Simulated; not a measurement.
```
CELL_PARAMETERS angstrom
3.03319 0.00000 0.00000
0.00000 3.03319 0.00000
0.00000 0.00000 3.38499
ATOMIC_POSITIONS crystal
Pd 0.50000 0.50000 0.50000
Mn 0.00000 0.00000 0.00000
```

Space group P4/mmm; spin-polarised.

These are results of Kohn-Sham DFT of a periodic cell, HSE06, built-in PAW, not measurements.

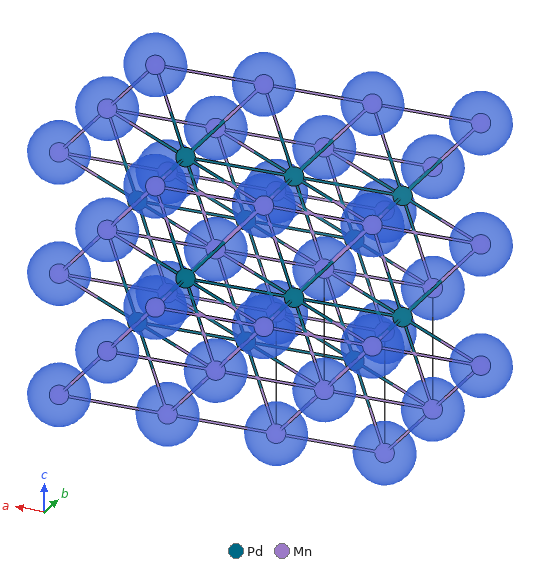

MnPd. Isosurfaces of the magnetisation density (up minus down) at +0.4 (blue) and −0.4 e/Å³ (red), seen at an oblique angle. Sticks mark near contacts.

### Which atoms carry the moments, and with what signs?

The largest spin moments sit on Mn: +4.4 μB in one cell of 2 atoms, with smaller moments on other sites: Pd (up to +0.27 μB): parallel main moments, as the calculation's own cell holds one site of this kind. The cell of the calculation (2 atoms) carries 4.8 μB of net spin moment. Only one sign reaches the isovalue.

Cost: the HSE06 cell relaxation behind this (2 atoms in its input) needed 3.5 min of wall time on 2 threads of Intel Xeon Platinum 8259CL (Skylake/Cascade Lake), with a peak memory of 0.94 GiB. The host was shared, so the time is rough. The program was a development build.
